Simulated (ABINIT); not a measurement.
Run report: Ag, geometry relaxation (part 2 of 2)

Continued. System: Ag (1 atom in the cell). Method: Kohn-Sham DFT of a periodic cell, LDA, PseudoDojo NC SR LDA v0.4.1 standard, no spin polarisation (ABINIT 10.8.3); cutoff 1170.09 eV, 8×8×8 k-mesh, fermi-dirac of 0.05 eV. The structure derives from a Materials Project entry.

Geometry of the input (Å; fractional positions):
```
-1.6557  1.6557  1.6557
1.6557  -1.6557  1.6557
1.6557  1.6557  -1.6557
Ag 0.0000  0.0000  0.0000
```

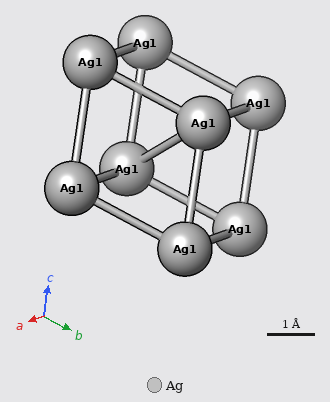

Fig. 1: The geometry at step 3 of the log (ball-and-stick view of the cell of the calculation, seen slightly off an axis; atoms are numbered from 1 in the order of the input).

**Log, continued**
```
--- !ResultsGS
iteration_state: {dtset: 1, itime: 3, icycle: 1, }
comment   : Summary of ground state results
lattice_vectors:
- [ -2.9802964,   2.9802964,   2.9802964, ]
- [  2.9802964,  -2.9802964,   2.9802964, ]
- [  2.9802964,   2.9802964,  -2.9802964, ]
lattice_lengths: [   5.16202,    5.16202,    5.16202, ]
lattice_angles: [109.471, 109.471, 109.471, ] # degrees, (23, 13, 12)
lattice_volume:   1.0588595E+02
convergence: {deltae:  8.583E-12, res2:  7.289E-16, residm:  2.028E-05, diffor: null, }
etotal    :  -1.54983623E+02
entropy   :   0.00000000E+00
fermie    :   4.41614469E-01
cartesian_stress_tensor: # hartree/bohr^3
- [ -1.38958931E-04,   0.00000000E+00,   0.00000000E+00, ]
- [  0.00000000E+00,  -1.38958931E-04,   0.00000000E+00, ]
- [  0.00000000E+00,   0.00000000E+00,  -1.38958931E-04, ]
pressure_GPa:   4.0883E+00
xred      :
- [  0.0000E+00,   0.0000E+00,   0.0000E+00, Ag]
cartesian_forces: # hartree/bohr
- [ -0.00000000E+00,  -0.00000000E+00,  -0.00000000E+00, ]
force_length_stats: {min:   0.00000000E+00, max:   0.00000000E+00, mean:   0.00000000E+00, }
...

 Integrated electronic density in atomic spheres:
 ------------------------------------------------
 Atom  Sphere_radius  Integrated_density
    1        2.00000         16.31252956

---OUTPUT-----------------------------------------------------------------------

 Cartesian coordinates (xcart) [bohr]
  0.00000000000000E+00  0.00000000000000E+00  0.00000000000000E+00
 Reduced coordinates (xred)
  0.00000000000000E+00  0.00000000000000E+00  0.00000000000000E+00
 Cartesian forces (fcart) [Ha/bohr]; max,rms= 0.00000E+00 0.00000E+00 (free atoms)
 -0.00000000000000E+00 -0.00000000000000E+00 -0.00000000000000E+00
 Gradient of E wrt nuclear positions in reduced coordinates (gred)
  0.00000000000000E+00  0.00000000000000E+00 -0.00000000000000E+00
 Scale of Primitive Cell (acell) [bohr]
  5.16202470664089E+00  5.16202470664089E+00  5.16202470664088E+00
 Real space primitive translations (rprimd) [bohr]
 -2.98029635394262E+00  2.98029635394262E+00  2.98029635394262E+00
  2.98029635394262E+00 -2.98029635394262E+00  2.98029635394262E+00
  2.98029635394261E+00  2.98029635394261E+00 -2.98029635394261E+00
 Unitary Cell Volume (ucvol) [Bohr^3]=  1.05885952039374E+02
 Angles (23,13,12)= [degrees]
  1.09471220634491E+02  1.09471220634491E+02  1.09471220634491E+02
 Lengths [Bohr]
  5.16202470664089E+00  5.16202470664089E+00  5.16202470664088E+00
 Stress tensor in cartesian coordinates (strten) [Ha/bohr^3]
 -1.38958931248899E-04  0.00000000000000E+00  0.00000000000000E+00
  0.00000000000000E+00 -1.38958931248892E-04  0.00000000000000E+00
  0.00000000000000E+00  0.00000000000000E+00 -1.38958931248948E-04
 Total energy (etotal) [Ha]= -1.54983622890553E+02

 Difference of energy with previous step (new-old):
           Absolute (Ha)=-1.37302E-03
           Relative     =-8.85916E-06

--- Iteration: ( 4/50) Internal Cycle: (1/1)
--------------------------------------------------------------------------------

---SELF-CONSISTENT-FIELD CONVERGENCE--------------------------------------------

--- !BeginCycle
iteration_state: {dtset: 1, itime: 4, icycle: 1, }
solver: {iscf: 7, nstep: 80, nline: 4, wfoptalg: 0, }
tolerances: {tolvrs: 1.00E-12, }
...

     iter   Etot(hartree)      deltaE(h)  residm     vres2
 ETOT  1  -154.92386223874    -1.549E+02 1.145E-06 3.706E+02
 ETOT  2  -154.91470204324     9.160E-03 3.211E-05 3.827E+02
 ETOT  3  -154.98374915716    -6.905E-02 1.926E-03 2.995E-01
 ETOT  4  -154.98381691210    -6.775E-05 3.027E-06 2.312E-04
 ETOT  5  -154.98381693303    -2.094E-08 2.147E-07 4.561E-06
 ETOT  6  -154.98381693358    -5.529E-10 4.613E-09 5.425E-07
 ETOT  7  -154.98381693367    -8.214E-11 1.806E-09 1.347E-09
 ETOT  8  -154.98381693367     8.527E-14 1.229E-10 3.253E-13

 At SCF step    8       vres2   =  3.25E-13 < tolvrs=  1.00E-12 =>converged.

 Cartesian components of stress tensor (hartree/bohr^3)
  sigma(1 1)=  2.25861961E-05  sigma(3 2)=  0.00000000E+00
  sigma(2 2)=  2.25861961E-05  sigma(3 1)=  0.00000000E+00
  sigma(3 3)=  2.25861961E-05  sigma(2 1)=  0.00000000E+00

--- !ResultsGS
iteration_state: {dtset: 1, itime: 4, icycle: 1, }
comment   : Summary of ground state results
lattice_vectors:
- [ -3.0127917,   3.0127917,   3.0127917, ]
- [  3.0127917,  -3.0127917,   3.0127917, ]
- [  3.0127917,   3.0127917,  -3.0127917, ]
lattice_lengths: [   5.21831,    5.21831,    5.21831, ]
lattice_angles: [109.471, 109.471, 109.471, ] # degrees, (23, 13, 12)
lattice_volume:   1.0938741E+02
convergence: {deltae:  8.527E-14, res2:  3.253E-13, residm:  1.229E-10, diffor: null, }
etotal    :  -1.54983817E+02
entropy   :   0.00000000E+00
fermie    :   4.20531898E-01
cartesian_stress_tensor: # hartree/bohr^3
- [  2.25861961E-05,   0.00000000E+00,   0.00000000E+00, ]
- [  0.00000000E+00,   2.25861961E-05,   0.00000000E+00, ]
- [  0.00000000E+00,   0.00000000E+00,   2.25861961E-05, ]
pressure_GPa:  -6.6451E-01
xred      :
- [  0.0000E+00,   0.0000E+00,   0.0000E+00, Ag]
cartesian_forces: # hartree/bohr
- [ -0.00000000E+00,  -0.00000000E+00,  -0.00000000E+00, ]
force_length_stats: {min:   0.00000000E+00, max:   0.00000000E+00, mean:   0.00000000E+00, }
...

 Integrated electronic density in atomic spheres:
 ------------------------------------------------
 Atom  Sphere_radius  Integrated_density
    1        2.00000         16.32912249

---OUTPUT-----------------------------------------------------------------------

 Cartesian coordinates (xcart) [bohr]
  0.00000000000000E+00  0.00000000000000E+00  0.00000000000000E+00
 Reduced coordinates (xred)
  0.00000000000000E+00  0.00000000000000E+00  0.00000000000000E+00
 Cartesian forces (fcart) [Ha/bohr]; max,rms= 0.00000E+00 0.00000E+00 (free atoms)
 -0.00000000000000E+00 -0.00000000000000E+00 -0.00000000000000E+00
 Gradient of E wrt nuclear positions in reduced coordinates (gred)
  0.00000000000000E+00  0.00000000000000E+00 -0.00000000000000E+00
 Scale of Primitive Cell (acell) [bohr]
  5.21830836967686E+00  5.21830836967686E+00  5.21830836967686E+00
 Real space primitive translations (rprimd) [bohr]
 -3.01279174194741E+00  3.01279174194741E+00  3.01279174194741E+00
  3.01279174194741E+00 -3.01279174194741E+00  3.01279174194741E+00
  3.01279174194741E+00  3.01279174194741E+00 -3.01279174194741E+00
 Unitary Cell Volume (ucvol) [Bohr^3]=  1.09387407134537E+02
 Angles (23,13,12)= [degrees]
  1.09471220634491E+02  1.09471220634491E+02  1.09471220634491E+02
 Lengths [Bohr]
  5.21830836967686E+00  5.21830836967686E+00  5.21830836967686E+00
 Stress tensor in cartesian coordinates (strten) [Ha/bohr^3]
  2.25861961230533E-05  0.00000000000000E+00  0.00000000000000E+00
  0.00000000000000E+00  2.25861961230533E-05  0.00000000000000E+00
  0.00000000000000E+00  0.00000000000000E+00  2.25861961230672E-05
 Total energy (etotal) [Ha]= -1.54983816933667E+02

 Difference of energy with previous step (new-old):
           Absolute (Ha)=-1.94043E-04
           Relative     =-1.25202E-06

--- Iteration: ( 5/50) Internal Cycle: (1/1)
--------------------------------------------------------------------------------

---SELF-CONSISTENT-FIELD CONVERGENCE--------------------------------------------

--- !BeginCycle
iteration_state: {dtset: 1, itime: 5, icycle: 1, }
solver: {iscf: 7, nstep: 80, nline: 4, wfoptalg: 0, }
tolerances: {tolvrs: 1.00E-12, }
...

     iter   Etot(hartree)      deltaE(h)  residm     vres2
 ETOT  1  -154.98278070404    -1.550E+02 9.937E-05 6.693E+00
 ETOT  2  -154.98259345615     1.872E-04 3.901E-07 6.692E+00
 ETOT  3  -154.98381715465    -1.224E-03 3.558E-05 3.327E-02
 ETOT  4  -154.98382297936    -5.825E-06 1.600E-07 8.720E-05
 ETOT  5  -154.98382298928    -9.922E-09 1.053E-08 8.627E-07
 ETOT  6  -154.98382298943    -1.453E-10 1.291E-10 3.412E-09
 ETOT  7  -154.98382298942     3.979E-12 1.185E-11 6.348E-12
 ETOT  8  -154.98382298943    -4.604E-12 6.654E-12 1.707E-14

 At SCF step    8       vres2   =  1.71E-14 < tolvrs=  1.00E-12 =>converged.

 Cartesian components of stress tensor (hartree/bohr^3)
  sigma(1 1)=  1.10511936E-06  sigma(3 2)=  0.00000000E+00
  sigma(2 2)=  1.10511936E-06  sigma(3 1)=  0.00000000E+00
  sigma(3 3)=  1.10511936E-06  sigma(2 1)=  0.00000000E+00

--- !ResultsGS
iteration_state: {dtset: 1, itime: 5, icycle: 1, }
comment   : Summary of ground state results
lattice_vectors:
- [ -3.0081198,   3.0081198,   3.0081198, ]
- [  3.0081198,  -3.0081198,   3.0081198, ]
- [  3.0081198,   3.0081198,  -3.0081198, ]
lattice_lengths: [   5.21022,    5.21022,    5.21022, ]
lattice_angles: [109.471, 109.471, 109.471, ] # degrees, (23, 13, 12)
lattice_volume:   1.0887931E+02
convergence: {deltae: -4.604E-12, res2:  1.707E-14, residm:  6.654E-12, diffor: null, }
etotal    :  -1.54983823E+02
entropy   :   0.00000000E+00
fermie    :   4.23497000E-01
cartesian_stress_tensor: # hartree/bohr^3
- [  1.10511936E-06,   0.00000000E+00,   0.00000000E+00, ]
- [  0.00000000E+00,   1.10511936E-06,   0.00000000E+00, ]
- [  0.00000000E+00,   0.00000000E+00,   1.10511936E-06, ]
pressure_GPa:  -3.2514E-02
xred      :
- [  0.0000E+00,   0.0000E+00,   0.0000E+00, Ag]
cartesian_forces: # hartree/bohr
- [ -0.00000000E+00,  -0.00000000E+00,  -0.00000000E+00, ]
force_length_stats: {min:   0.00000000E+00, max:   0.00000000E+00, mean:   0.00000000E+00, }
...

 Integrated electronic density in atomic spheres:
 ------------------------------------------------
 Atom  Sphere_radius  Integrated_density
    1        2.00000         16.31913639

---OUTPUT-----------------------------------------------------------------------

 Cartesian coordinates (xcart) [bohr]
  0.00000000000000E+00  0.00000000000000E+00  0.00000000000000E+00
 Reduced coordinates (xred)
  0.00000000000000E+00  0.00000000000000E+00  0.00000000000000E+00
 Cartesian forces (fcart) [Ha/bohr]; max,rms= 0.00000E+00 0.00000E+00 (free atoms)
 -0.00000000000000E+00 -0.00000000000000E+00 -0.00000000000000E+00
 Gradient of E wrt nuclear positions in reduced coordinates (gred)
  0.00000000000000E+00  0.00000000000000E+00 -0.00000000000000E+00
 Scale of Primitive Cell (acell) [bohr]
  5.21021634332929E+00  5.21021634332929E+00  5.21021634332929E+00
 Real space primitive translations (rprimd) [bohr]
 -3.00811980835735E+00  3.00811980835735E+00  3.00811980835735E+00
  3.00811980835735E+00 -3.00811980835735E+00  3.00811980835735E+00
  3.00811980835735E+00  3.00811980835735E+00 -3.00811980835735E+00
 Unitary Cell Volume (ucvol) [Bohr^3]=  1.08879314970351E+02
 Angles (23,13,12)= [degrees]
  1.09471220634491E+02  1.09471220634491E+02  1.09471220634491E+02
 Lengths [Bohr]
  5.21021634332929E+00  5.21021634332929E+00  5.21021634332929E+00
 Stress tensor in cartesian coordinates (strten) [Ha/bohr^3]
  1.10511936100149E-06  0.00000000000000E+00  0.00000000000000E+00
  0.00000000000000E+00  1.10511936099456E-06  0.00000000000000E+00
  0.00000000000000E+00  0.00000000000000E+00  1.10511936094598E-06
 Total energy (etotal) [Ha]= -1.54983822989427E+02

 Difference of energy with previous step (new-old):
           Absolute (Ha)=-6.05576E-06
           Relative     =-3.90735E-08

--- Iteration: ( 6/50) Internal Cycle: (1/1)
--------------------------------------------------------------------------------

---SELF-CONSISTENT-FIELD CONVERGENCE--------------------------------------------

--- !BeginCycle
iteration_state: {dtset: 1, itime: 6, icycle: 1, }
solver: {iscf: 7, nstep: 80, nline: 4, wfoptalg: 0, }
tolerances: {tolvrs: 1.00E-12, }
...

     iter   Etot(hartree)      deltaE(h)  residm     vres2
 ETOT  1  -154.98382021507    -1.550E+02 1.498E-10 1.782E-02
 ETOT  2  -154.98381973073     4.843E-07 1.069E-09 1.787E-02
 ETOT  3  -154.98382299007    -3.259E-06 9.463E-08 7.453E-05
 ETOT  4  -154.98382300326    -1.319E-08 3.724E-10 2.107E-07
 ETOT  5  -154.98382300328    -2.385E-11 2.557E-11 1.311E-09
 ETOT  6  -154.98382300328     5.627E-12 1.370E-13 3.561E-12
 ETOT  7  -154.98382300328    -4.661E-12 7.651E-14 3.333E-15

 At SCF step    7       vres2   =  3.33E-15 < tolvrs=  1.00E-12 =>converged.

 Cartesian components of stress tensor (hartree/bohr^3)
  sigma(1 1)= -1.14272711E-08  sigma(3 2)=  0.00000000E+00
  sigma(2 2)= -1.14272711E-08  sigma(3 1)=  0.00000000E+00
  sigma(3 3)= -1.14272710E-08  sigma(2 1)=  0.00000000E+00

--- !ResultsGS
iteration_state: {dtset: 1, itime: 6, icycle: 1, }
comment   : Summary of ground state results
lattice_vectors:
- [ -3.0078806,   3.0078806,   3.0078806, ]
- [  3.0078806,  -3.0078806,   3.0078806, ]
- [  3.0078806,   3.0078806,  -3.0078806, ]
lattice_lengths: [   5.20980,    5.20980,    5.20980, ]
lattice_angles: [109.471, 109.471, 109.471, ] # degrees, (23, 13, 12)
lattice_volume:   1.0885335E+02
convergence: {deltae: -4.661E-12, res2:  3.333E-15, residm:  7.651E-14, diffor: null, }
etotal    :  -1.54983823E+02
entropy   :   0.00000000E+00
fermie    :   4.23649381E-01
cartesian_stress_tensor: # hartree/bohr^3
- [ -1.14272711E-08,   0.00000000E+00,   0.00000000E+00, ]
- [  0.00000000E+00,  -1.14272711E-08,   0.00000000E+00, ]
- [  0.00000000E+00,   0.00000000E+00,  -1.14272710E-08, ]
pressure_GPa:   3.3620E-04
xred      :
- [  0.0000E+00,   0.0000E+00,   0.0000E+00, Ag]
cartesian_forces: # hartree/bohr
- [ -0.00000000E+00,  -0.00000000E+00,  -0.00000000E+00, ]
force_length_stats: {min:   0.00000000E+00, max:   0.00000000E+00, mean:   0.00000000E+00, }
...

 Integrated electronic density in atomic spheres:
 ------------------------------------------------
 Atom  Sphere_radius  Integrated_density
    1        2.00000         16.31862402

---OUTPUT-----------------------------------------------------------------------

 Cartesian coordinates (xcart) [bohr]
  0.00000000000000E+00  0.00000000000000E+00  0.00000000000000E+00
 Reduced coordinates (xred)
  0.00000000000000E+00  0.00000000000000E+00  0.00000000000000E+00
 Cartesian forces (fcart) [Ha/bohr]; max,rms= 0.00000E+00 0.00000E+00 (free atoms)
 -0.00000000000000E+00 -0.00000000000000E+00 -0.00000000000000E+00
 Gradient of E wrt nuclear positions in reduced coordinates (gred)
  0.00000000000000E+00  0.00000000000000E+00 -0.00000000000000E+00
 Scale of Primitive Cell (acell) [bohr]
  5.20980207215734E+00  5.20980207215735E+00  5.20980207215735E+00
 Real space primitive translations (rprimd) [bohr]
 -3.00788062878471E+00  3.00788062878471E+00  3.00788062878471E+00
  3.00788062878471E+00 -3.00788062878471E+00  3.00788062878471E+00
  3.00788062878472E+00  3.00788062878472E+00 -3.00788062878472E+00
 Unitary Cell Volume (ucvol) [Bohr^3]=  1.08853345621595E+02
 Angles (23,13,12)= [degrees]
  1.09471220634491E+02  1.09471220634491E+02  1.09471220634491E+02
 Lengths [Bohr]
  5.20980207215735E+00  5.20980207215735E+00  5.20980207215735E+00
 Stress tensor in cartesian coordinates (strten) [Ha/bohr^3]
 -1.14272710738383E-08  0.00000000000000E+00  0.00000000000000E+00
  0.00000000000000E+00 -1.14272710877161E-08  0.00000000000000E+00
  0.00000000000000E+00  0.00000000000000E+00 -1.14272710460828E-08
 Total energy (etotal) [Ha]= -1.54983823003283E+02

 Difference of energy with previous step (new-old):
           Absolute (Ha)=-1.38560E-08
           Relative     =-8.94031E-11

 At Broyd/MD step   6, gradients are converged :
  max grad (force/stress) = 1.1427E-06 < tolmxf= 2.0000E-05 ha/bohr (free atoms)

================================================================================

 ----iterations are completed or convergence reached----

 Mean square residual over all n,k,spin=   30.945E-17; max=  76.508E-15
 reduced coordinates (array xred) for    1 atoms
       0.000000000000      0.000000000000      0.000000000000
 rms dE/dt=  0.0000E+00; max dE/dt=  0.0000E+00; dE/dt below (all hartree)
    1       0.000000000000      0.000000000000      0.000000000000

 cartesian coordinates (angstrom) at end:
    1      0.00000000000000     0.00000000000000     0.00000000000000

 cartesian forces (hartree/bohr) at end:
    1     -0.00000000000000    -0.00000000000000    -0.00000000000000
 frms,max,avg= 0.0000000E+00 0.0000000E+00   0.000E+00  0.000E+00  0.000E+00 h/b

 cartesian forces (eV/Angstrom) at end:
    1     -0.00000000000000    -0.00000000000000    -0.00000000000000
 frms,max,avg= 0.0000000E+00 0.0000000E+00   0.000E+00  0.000E+00  0.000E+00 e/A
 length scales=  5.209802072157  5.209802072157  5.209802072157 bohr
              =  2.756908528031  2.756908528031  2.756908528031 angstroms
 Fermi (or HOMO) energy (hartree) =   0.42365   Average Vxc (hartree)=  -0.49631
 Eigenvalues (hartree) for nkpt=  29  k points:
 kpt#   1, nband= 14, wtk=  0.00195, kpt=  0.0000  0.0000  0.0000 (reduced coord)
  -2.95892   -1.61531   -1.61531   -1.61531    0.11443    0.23131    0.23131    0.23131
   0.28625    0.28625    1.09374    1.09374    1.09374    1.33889
      occupation numbers for kpt#   1
   2.00000    2.00000    2.00000    2.00000    2.00000    2.00000    2.00000    2.00000
   2.00000    2.00000    0.00000    0.00000    0.00000    0.00000
 prteigrs : prtvol=0 or 1, do not print more k-points.

--- !EnergyTerms
iteration_state     : {dtset: 1, itime: 6, icycle: 1, }
comment             : Components of total free energy in Hartree
kinetic             :  5.28619026722120E+01
hartree             :  3.41415135488351E+01
xc                  : -2.30390831562138E+01
Ewald energy        : -1.09193435296311E+02
psp_core            :  4.84393775958298E+00
local_psp           : -1.12324064010607E+02
non_local_psp       : -2.27431550319770E+00
internal            : -1.54983543985700E+02
'-kT*entropy'       : -2.79017583632064E-04
total_energy        : -1.54983823003283E+02
total_energy_eV     : -4.21732466962109E+03
band_energy         : -1.28297791667584E+01
...

 Cartesian components of stress tensor (hartree/bohr^3)
  sigma(1 1)= -1.14272711E-08  sigma(3 2)=  0.00000000E+00
  sigma(2 2)= -1.14272711E-08  sigma(3 1)=  0.00000000E+00
  sigma(3 3)= -1.14272710E-08  sigma(2 1)=  0.00000000E+00

-Cartesian components of stress tensor (GPa)         [Pressure=  3.3620E-04 GPa]
- sigma(1 1)= -3.36201922E-04  sigma(3 2)=  0.00000000E+00
- sigma(2 2)= -3.36201923E-04  sigma(3 1)=  0.00000000E+00
- sigma(3 3)= -3.36201921E-04  sigma(2 1)=  0.00000000E+00

== END DATASET(S) ==============================================================
================================================================================

 -outvars: echo values of variables after computation  --------
            acell      5.2098020722E+00  5.2098020722E+00  5.2098020722E+00 Bohr
           etotal     -1.5498382300E+02
            fcart     -0.0000000000E+00 -0.0000000000E+00 -0.0000000000E+00
            rprim     -5.7735026919E-01  5.7735026919E-01  5.7735026919E-01
                       5.7735026919E-01 -5.7735026919E-01  5.7735026919E-01
                       5.7735026919E-01  5.7735026919E-01 -5.7735026919E-01
           strten     -1.1427271074E-08 -1.1427271088E-08 -1.1427271046E-08
                       0.0000000000E+00  0.0000000000E+00  0.0000000000E+00
 Calculation completed.
```

**Trajectory as extended XYZ (Å, eV, eV/Å), 6 frames, from step=0 to step=5**
```
1
Lattice="-1.6557 1.6557 1.6557 1.6557 -1.6557 1.6557 1.6557 1.6557 -1.6557" Properties=species:S:1:pos:R:3:forces:R:3 step=0 energy=-4217.24159
Ag    0.0000    0.0000    0.0000    0.0000   0.0000   0.0000
1
Lattice="-1.6363 1.6363 1.6363 1.6363 -1.6363 1.6363 1.6363 1.6363 -1.6363" Properties=species:S:1:pos:R:3:forces:R:3 step=1 energy=-4217.28186
Ag    0.0000    0.0000    0.0000    0.0000   0.0000   0.0000
1
Lattice="-1.5771 1.5771 1.5771 1.5771 -1.5771 1.5771 1.5771 1.5771 -1.5771" Properties=species:S:1:pos:R:3:forces:R:3 step=2 energy=-4217.31922
Ag    0.0000    0.0000    0.0000    0.0000   0.0000   0.0000
1
Lattice="-1.5943 1.5943 1.5943 1.5943 -1.5943 1.5943 1.5943 1.5943 -1.5943" Properties=species:S:1:pos:R:3:forces:R:3 step=3 energy=-4217.32450
Ag    0.0000    0.0000    0.0000    0.0000   0.0000   0.0000
1
Lattice="-1.5918 1.5918 1.5918 1.5918 -1.5918 1.5918 1.5918 1.5918 -1.5918" Properties=species:S:1:pos:R:3:forces:R:3 step=4 energy=-4217.32467
Ag    0.0000    0.0000    0.0000    0.0000   0.0000   0.0000
1
Lattice="-1.5917 1.5917 1.5917 1.5917 -1.5917 1.5917 1.5917 1.5917 -1.5917" Properties=species:S:1:pos:R:3:forces:R:3 step=5 energy=-4217.32467
Ag    0.0000    0.0000    0.0000    0.0000   0.0000   0.0000
```

The command was `mpirun --bind-to none -np 4 abinit run.abi > log 2>&1`.
